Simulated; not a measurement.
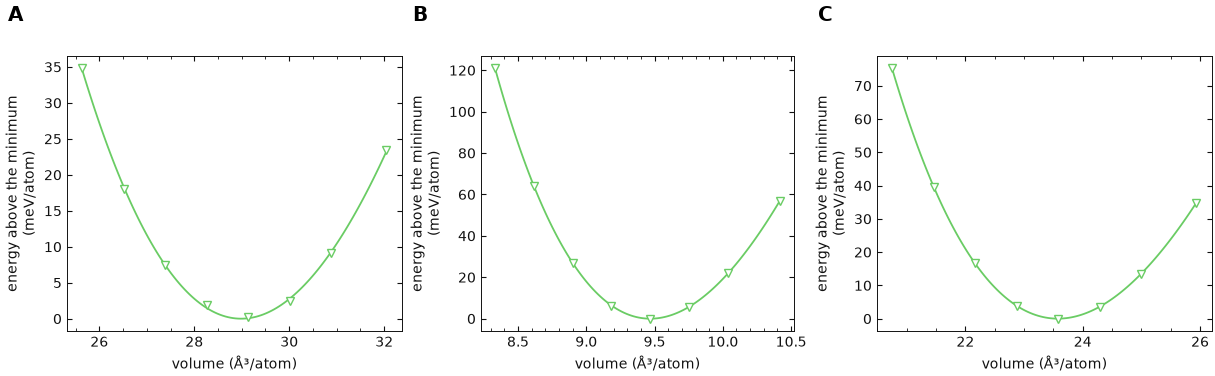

Each panel shows the energy above the minimum against volume for one of these solids: AlCr₂B₂, Cmmm (No. 65); CaCl₂, Pnnm (No. 58); ZnSe, P6_3mc (No. 186).

Computed with an electronic-structure code: third-order Birch-Murnaghan fit to density functional energies at scaled volumes of the given relaxed cell, shape and atoms relaxed at each volume; energies count from the fitted minimum; plane waves with PAW datasets, Γ-centred k mesh. Level: PBE, no spin polarisation.

Q: Which panel belongs to which solid?

A: A is CaCl₂ (energy above the minimum from 0.2 meV/atom to 34.8 meV/atom, V0 28.99 Å³/atom, B0 25.6 GPa); B is AlCr₂B₂ (energy above the minimum from 0.0 meV/atom to 120.9 meV/atom, V0 9.469 Å³/atom, B0 227 GPa); C is ZnSe (energy above the minimum from 0.0 meV/atom to 75.2 meV/atom, V0 23.58 Å³/atom, B0 56.3 GPa).

For AlCr₂B₂, limits of the calculation: no spin polarisation, a magnetic state may lie lower.

For CaCl₂, limits of the calculation: pressure derivative unusual.

For ZnSe, limits of the calculation: odd k mesh can miss points on the zone edge.

Wall-clock times with 4 to 6 atoms in the input, where recorded: PBE fixed-volume relaxation (21 runs), 21 to 73 s each; PBE cell relaxation (3 runs), 54 s to 1.7 min each. They ran on one thread of various Intel Xeon processors. The times give a sense of scale, and aren't a controlled comparison. The hosts were shared, and the program was a development build.
